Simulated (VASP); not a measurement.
**A series of single points on HoTaO4**

System: HoTaO4 (P4/mmm, 6 atoms in the cell).
Method: Kohn-Sham DFT of a periodic cell, PBE, VASP PAW PBE potentials, recommended, spin-polarised (VASP 6.6.1).

The 7 runs differ only in the geometry, by an even scaling of the cell at fixed fractional positions. The structure derives from a Materials Project entry.

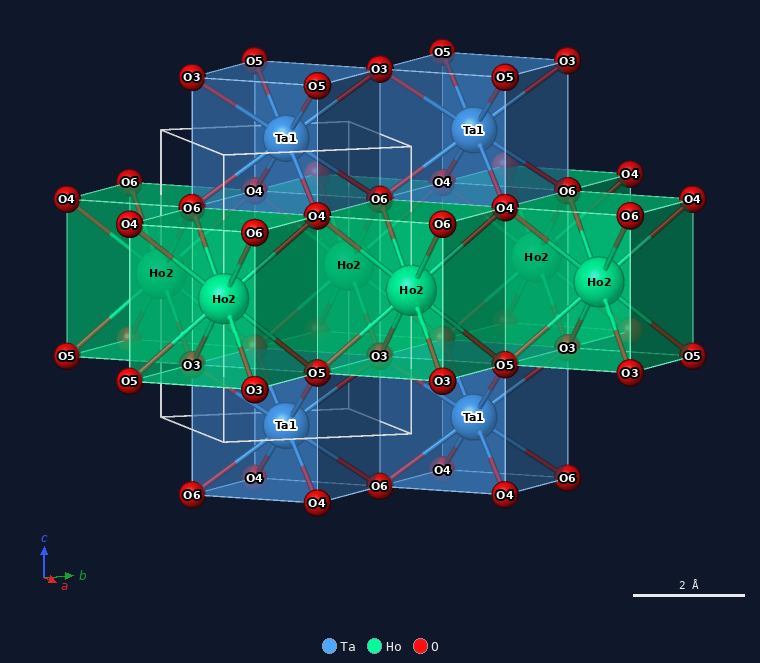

Figure 1. The structure of run 4 (polyhedral view of the cell of the calculation, repeated 1 × 2 × 1, seen slightly off an axis; polyhedra are completed across the faces of the cell; atoms are numbered from 1 in the order of the input).

**INCAR of run 4**
```
ALGO     = Normal         # electronic algorithm
EDIFF    = 1E-7           # SCF threshold, eV
ENCUT    = 520            # plane-wave cutoff, eV
GGA      = PE             # functional
ISIF     = 2              # what is computed and relaxed
ISMEAR   = -1             # smearing method
ISPIN    = 2              # spin polarisation
LASPH    = True           # aspherical terms in the spheres
LCHARG   = True           # write CHGCAR
LELF     = True           # ELF
LMAXMIX  = 6              # l up to which the mixer works
LORBIT   = 11             # projections on sites
LREAL    = False          # projectors in reciprocal space
LVHAR    = True         
LWAVE    = False          # write WAVECAR
MAGMOM   = 0 4 0 0 0 0    # initial moments
NBANDS   = 41             # bands
NELM     = 120            # most SCF steps
PREC     = Accurate       # precision mode
SIGMA    = 0.05           # smearing width, eV
```

**KPOINTS of run 4**
```
k-points
0
Gamma
  7 7 5
```

**POSCAR of run 4**
```
HoTaO4
1.0
    3.5911180000      0.0000000000      0.0000000000
    0.0000000000      3.5911180000      0.0000000000
    0.0000000000      0.0000000000      5.2584640000
Ta Ho O
1 1 4
Direct
    0.5000000000      0.5000000000      0.0000000000
    0.0000000000      0.0000000000      0.5000000000
    0.5000000000      0.0000000000      0.2266440000
    0.0000000000      0.5000000000      0.7733560000
    0.0000000000      0.5000000000      0.2266440000
    0.5000000000      0.0000000000      0.7733560000
```

Command:
```bash
cat potpaw_PBE.64/Ta_pv/POTCAR potpaw_PBE.64/Ho/POTCAR potpaw_PBE.64/O/POTCAR > POTCAR
mpirun -np 1 vasp_std > vasp.out
```

Run 6 has the same physical settings and fractional positions; its lattice vectors (Å) are:
```
   3.638375    0.000000    0.000000
   0.000000    3.638375    0.000000
   0.000000    0.000000    5.327662
```

**Results, with one run withheld**

| run | volume per atom (Å³) | free energy per atom, from the lowest run given (meV) | pressure (GPa) | gap on the mesh (eV) |
| --- | --- | --- | --- | --- |
| 1 | 10.624 | 39.51 | 17.91 | 0.64 |
| 2 | 10.850 | 18.35 | 11.71 | 0.68 |
| 3 | 11.076 | 5.45 | 6.14 | 0.71 |
| 4 | 11.302 | 0.00 | 1.20 | 0.74 |
| 5 | 11.528 | 1.23 | −3.30 | 0.76 |
| 6 | 11.754 | ? | ? | ? |
| 7 | 11.980 | 21.07 | −10.95 | 0.81 |

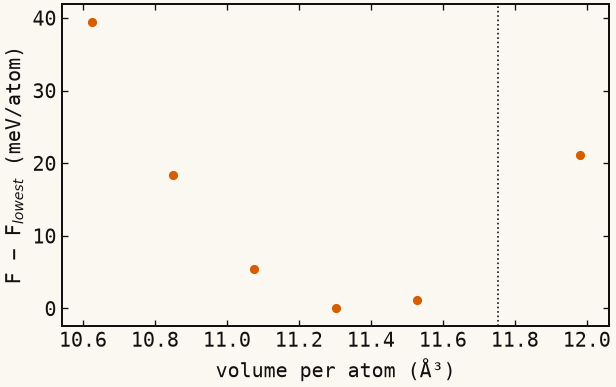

Figure 2. Free energy per atom of the runs given; the dotted line marks run 6.

What should run 6 give?

A cubic polynomial in V^(−2/3) (the Birch–Murnaghan form), fitted to the 6 runs given, misses them by at most 0.01 meV per atom. With x = V^(−2/3) − 0.19962 Å⁻², it reads F = 1.3275 + 1752.5 x + 4.7274e+05 x² + 4.5225e+05 x³ (meV per atom). At run 6 it gives 8.45 meV per atom, and the run itself gives 8.45. The slope of the fit gives a pressure −dF/dV of −7.10 GPa there, and the run prints −7.35 GPa. The two needn't agree exactly: the fit is approximate, and the printed stress carries an error of its own. The fit has its minimum at 11.371 Å³ per atom, where V d²F/dV² gives 230 GPa. Cell shape and fractional positions are held, so this is the stiffness under even scaling; the relaxed bulk modulus wasn't computed. The gap on the mesh goes, without turning, from 0.64 eV in run 1 to 0.81 eV in run 7; run 6 has 0.79 eV. These are gaps of this functional on this mesh, which can miss the band edges; they aren't the measured gap.

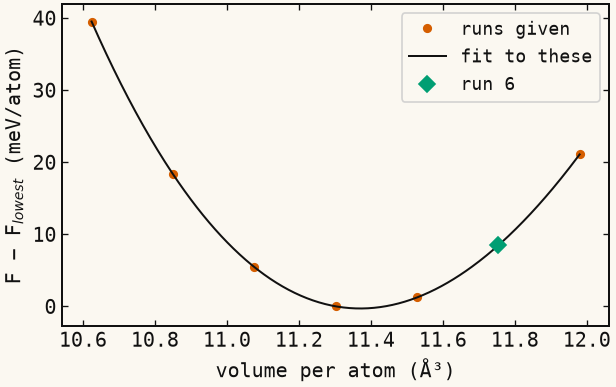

Figure 3. The fit and the withheld run.

**OSZICAR and lines of OUTCAR (run 6)**
```
N       E                     dE             d eps       ncg     rms          rms(c)
DAV:   1     0.480515435191E+03    0.48052E+03   -0.25196E+04  7638   0.654E+03
DAV:   2    -0.114436863639E+01   -0.48166E+03   -0.44299E+03  7393   0.884E+02
DAV:   3    -0.617297424936E+02   -0.60585E+02   -0.59013E+02  7451   0.184E+02
DAV:   4    -0.667037512301E+02   -0.49740E+01   -0.49101E+01  9206   0.370E+01
DAV:   5    -0.674225204727E+02   -0.71877E+00   -0.69738E+00  8264   0.121E+01    0.471E+01
DAV:   6    -0.567428990022E+02    0.10680E+02   -0.45288E+01  7554   0.113E+02    0.135E+02
DAV:   7    -0.552169852730E+02    0.15259E+01   -0.23120E+01  8071   0.147E+02    0.374E+01
[...]
DAV:  43    -0.556546644769E+02    0.20574E-04   -0.24511E-05  7003   0.372E-01    0.141E-01
DAV:  44    -0.556546606635E+02    0.38134E-05   -0.84135E-06  8329   0.150E-01    0.230E-01
DAV:  45    -0.556546618046E+02   -0.11411E-05   -0.18074E-06  7809   0.386E-02    0.259E-01
DAV:  46    -0.556546607312E+02    0.10734E-05   -0.33077E-06  7391   0.866E-02    0.163E-01
DAV:  47    -0.556546601699E+02    0.56135E-06   -0.42176E-07  5771   0.304E-02    0.167E-01
DAV:  48    -0.556546590861E+02    0.10838E-05   -0.11136E-06  6310   0.798E-02    0.152E-01
DAV:  49    -0.556546586572E+02    0.42888E-06   -0.12026E-06  7490   0.747E-02    0.132E-01
DAV:  50    -0.556546585195E+02    0.13776E-06   -0.72166E-07  6547   0.188E-02    0.109E-01
DAV:  51    -0.556546584591E+02    0.60350E-07   -0.42666E-07  5095   0.322E-02
   1 F= -.55654658E+02 E0= -.55654601E+02  d E =-.113968E-03  mag=     4.0000
[... from OUTCAR:]
  free energy    TOTEN  =       -55.65465846 eV
  energy without entropy =      -55.65454449  energy(sigma->0) =      -55.65460148
 E-fermi :   4.3962     XC(G=0): -11.6766     alpha+bet :-11.6492
  free  energy   TOTEN  =       -55.6546584591 eV
  energy  without entropy=      -55.6545444912  energy(sigma->0) =      -55.65460148
```

Notes: Semilocal DFT without U tends to delocalise the f electrons of such compounds and to underestimate the gap. Spin–orbit coupling is left out, which matters for Ta.

Wall time of the runs with 6 atoms in the input: PBE equation of state (6 runs), 3.5 to 6.6 min each; PBE single point, 7.6 min. They ran on one MPI rank of Intel Xeon 6975P-C (Granite Rapids). Each time covers all that its run computed. The hosts were shared with other jobs, which can slow a run.
